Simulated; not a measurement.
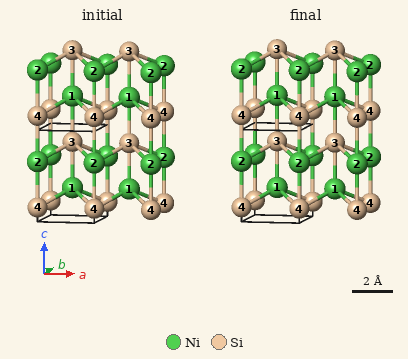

The structure of solid SiNi (set up in Pmmn) before (left) and after (right) a relaxation, at one scale.

Style: ball-and-stick. Shown: the cell of the calculation, repeated 2 × 1 × 2 with one cell outlined, slightly off an axis.

The run lets cell and atoms move.

These are results of Kohn-Sham DFT of a periodic cell, PBE, built-in PAW, not measurements.

The input:
```yaml
crystal:
  lattice:
    - [2.94277066, 0.0, 0.0]
    - [0.0, 3.28032554, 0.0]
    - [0.0, 0.0, 4.67744676]
  atoms:
    - { symbol: Ni, position: [0.5, 0.5, 0.34249559], spin: 1.0 }
    - { symbol: Ni, position: [0.0, 0.0, 0.65750441], spin: 1.0 }
    - { symbol: Si, position: [0.5, 0.5, 0.84314316] }
    - { symbol: Si, position: [0.0, 0.0, 0.15685684] }
hamiltonian:
  xc: pbe
  pseudopotentials: { kind: paw }
magnetization:
  spin_polarized: true
kpoints:
  mp_grid: { grid: [9, 8, 6] }
scf:
  occupations: { method: fermi_dirac, width: 0.05 }
output:
  forces: true
  stress: true
  eigenvalues: true
  write_density: true
  write_potential: true
  elf: true
  volumetric_format: npy
relax:
  f_tol: 0.01
  max_steps: 40
  cell: { stress_tol: 0.05 }
```

Run as
```bash
dft run input.yaml --threads 2 --pin off --max-ram 5632MiB --backend cpu --events-out ev --progress --plain --runs-dir out
```

Summarise the run.

Answer. No atom moves by more than 0.005 Å relative to the cell. Cell: a 2.943 → 2.998 Å (+1.9 %), b 3.280 → 3.319 Å (+1.2 %), c 4.677 → 4.706 Å (+0.6 %). Volume +3.7 %. Among the contacts that change: Ni1–Si4 2.368 → 2.399 Å, Ni1–Si3 2.336 → 2.351 Å. The space group stays Pmmn (No. 59). Over 5 accepted moves (7 points after the start) the energy falls by 8.5 meV per atom. Largest force component: 0.054 eV/Å at the start, 0.0005 eV/Å at the end. Pressure: 6.72 GPa at the start and 0.00 GPa at the end. At 2 points the geometry stayed and the basis and grid were re-selected for the new cell (energy shift of 0.1 meV per atom at most each time). The program noted that the starting moments weren't kept. Cost: 80 s on 2 threads of Arm Neoverse V1, on a shared host, peak memory 0.49 GiB.
